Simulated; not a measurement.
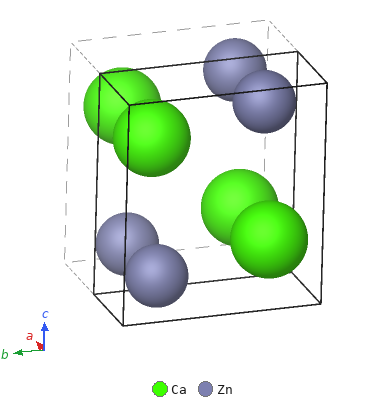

View from a general direction, drawn as a spheres-only model. The solid frame is a single conventional unit cell within a 2×1×1 block.

In words:

- The solid is CaZn.
- Space group P-1 (No. 2), lattice primitive triclinic.
- Atoms per cell: 4 (2 Ca, 2 Zn).

The cell started as a structure listed in the Materials Project. The cell was then strained or its atoms displaced on purpose. It went into a calculation with the program.

Run time: the PBEsol single point behind this (4 atoms in its input) needed 75 s on one thread (processor not recorded). The program was a development build.
